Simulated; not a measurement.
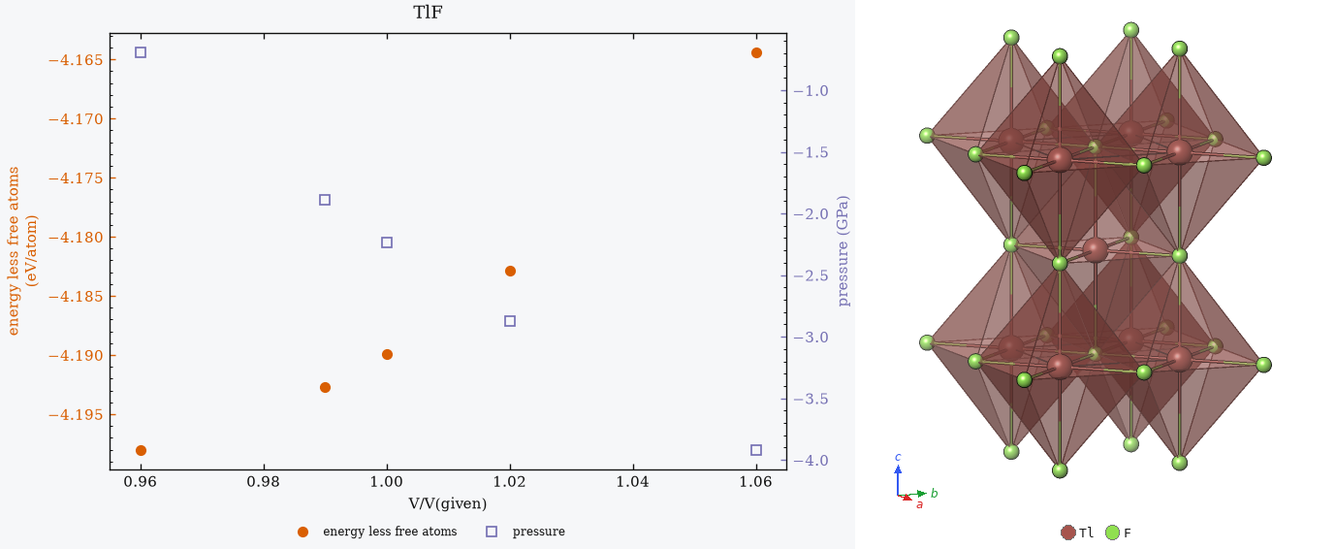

Figure. Energy less free atoms and pressure against V/V(given) for TlF, space group I4/mmm (No. 139). The conventional cell is drawn beside the plot.

V(given) is 21.74 Å³/atom.

The energy less free atoms rises from −4.1980 eV/atom at V/V(given) 0.96 to −4.1644 eV/atom at 1.06. The pressure falls from −0.693 GPa at V/V(given) 0.96 to −3.916 GPa at 1.06.

How it was computed, with an electronic-structure code: periodic Kohn-Sham DFT of a crystal at fixed atoms, scaled to the stated factor times the given cell; pressure positive in compression, energy less spherical unpolarised free atoms. Level: LDA, no spin-orbit coupling.

method all-electron LAPW; relativity scalar; k mesh 10×10×10; occupations Fermi–Dirac; smearing width 0.02 eV; basis error target 0.25 (meV/atom); nucleus Gaussian.

Cell as given: a = 4.057 Å, b = 4.057 Å, c = 4.057 Å, α = 124.61°, β = 124.61°, γ = 82.18°; 2 atoms.

Keep in mind: no spin-orbit coupling on heavy atoms; the volumes run don't bracket the minimum of the energy, so any equilibrium value is extrapolated; the atomic fractions, and in a volume scan the shape, are frozen while scaling, which makes layered, chain and framework solids too stiff.

Timing: 5 timed runs behind this (inputs of 2 atoms) took 21 to 46 s of wall time each (median 22 s), on one thread of Arm Neoverse V2 or Intel Xeon 6975P-C (Granite Rapids). Launch command: `dft run input.yaml --threads 1 --pin off --max-ram 3072MiB --backend cpu --events-out ev --progress --plain --runs-dir out`. The hosts were shared with other jobs. The program was a development build.
